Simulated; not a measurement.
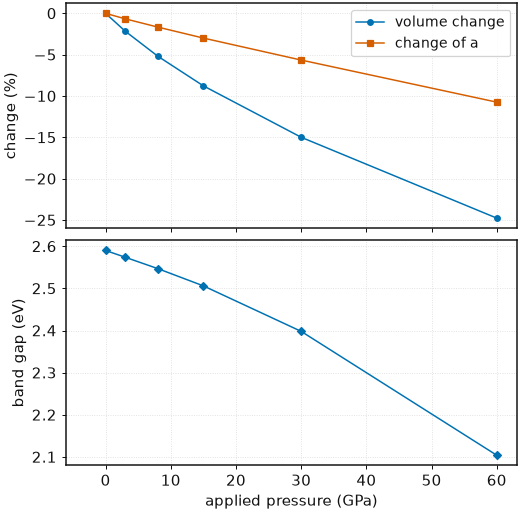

Plotted: volume change, band gap and change of a against applied pressure for ZrPbO₃, space group Amm2 (No. 38).

Cell as given: a = 4.115 Å, b = 4.192 Å, c = 4.192 Å, α = 88.70°, β = 90.00°, γ = 90.00°; 5 atoms.

Calculation: volume, enthalpy and cell of a crystal along a series of hydrostatic pressures at zero temperature, keeping its symmetry; changes are against the given cell; the k mesh follows the cell and the gap; plane waves with PAW datasets, Γ-centred k mesh. Level: PBEsol, no spin polarisation.

- wave cutoff: 420 eV
- occupations: Gaussian
- k mesh at zero pressure: 6×6×6
- smearing width at zero pressure: 0.02 eV

The point at applied pressure −3 GPa is left out of the plot. What does the calculation give there?

```tsv
applied pressure (GPa)	volume change (%)	band gap (eV)	change of a (%)
-3	2.45	2.608	0.71
```

Time and hardware: 7 timed runs behind this (inputs of 5 atoms) took 82 s to 5 min of wall time each (median 1.8 min), on one thread of Arm Neoverse V1. Of these: PBEsol cell relaxation, 2.4 min. The hosts were shared, so the times are rough. The program was a development build.
